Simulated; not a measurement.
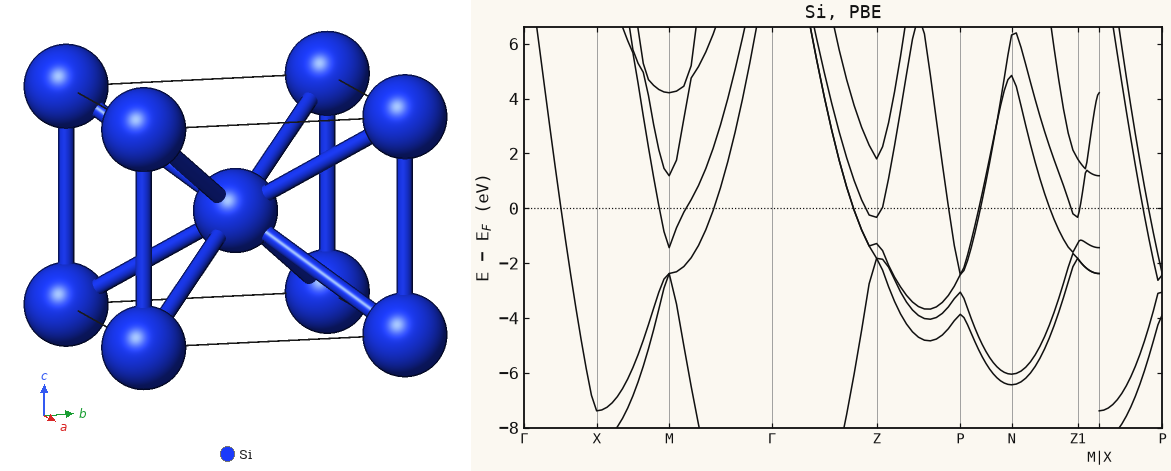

Band structure, beside the structure. Energies are counted from the Fermi level.

Input of the run:

```yaml
crystal:
  lattice:
    - [-1.62691493, 1.62691493, 1.32032985]
    - [1.62691493, -1.62691493, 1.32032985]
    - [1.62691493, 1.62691493, -1.32032985]
  atoms:
    - { symbol: Si, position: [0.0, 0.0, 0.0] }
hamiltonian:
  xc: pbe
  pseudopotentials: { kind: paw }
kpoints:
  mp_grid: { grid: [13, 13, 13] }
  band_path:
    path:
      - [[0.0, 0.0, 0.0], [0.0, 0.0, 0.5], [-0.5, 0.5, 0.5], [0.0, 0.0, 0.0], [0.4146551061, 0.4146551061, -0.4146551061], [0.25, 0.25, 0.25], [0.0, 0.5, 0.0], [-0.4146551061, 0.5853448939, 0.4146551061], [-0.5, 0.5, 0.5]]
      - [[0.0, 0.0, 0.5], [0.25, 0.25, 0.25]]
    npoints: 14
scf:
  occupations: { method: fermi_dirac, width: 0.05 }
  n_extra_bands: 6
output:
  forces: true
  stress: true
  eigenvalues: true
  fatbands: false
```

System: Si, space group I4/mmm, 1 atom in the primitive cell.

Method: PBE, built-in PAW, no spin polarisation, no spin-orbit coupling, 13×13×13 k mesh, 420 eV cutoff, Fermi-Dirac smearing of 0.05 eV.

> Is there a gap at the Fermi level?

A metal: 3 bands cross the Fermi level along this path.

The cell is at 4 GPa in this functional. This isn't the form of Si at room conditions, which is diamond. In reduced coordinates of the cell that was run, X is (0, 0, 0.5), M is (−0.5, 0.5, 0.5), Z is (0.415, 0.415, −0.415), P is (0.25, 0.25, 0.25), N is (0, 0.5, 0) and Z1 is (−0.415, 0.585, 0.415).

Run time: the PBE band structure behind this took 1.1 s of wall time on 2 threads of Arm Neoverse V2, with a peak memory of 0.26 GiB. Command: `dft run input.yaml --threads 2 --pin off --max-ram 5632MiB --backend cpu --events-out ev --progress --plain --runs-dir out`. The host was shared, and the program was a development build.
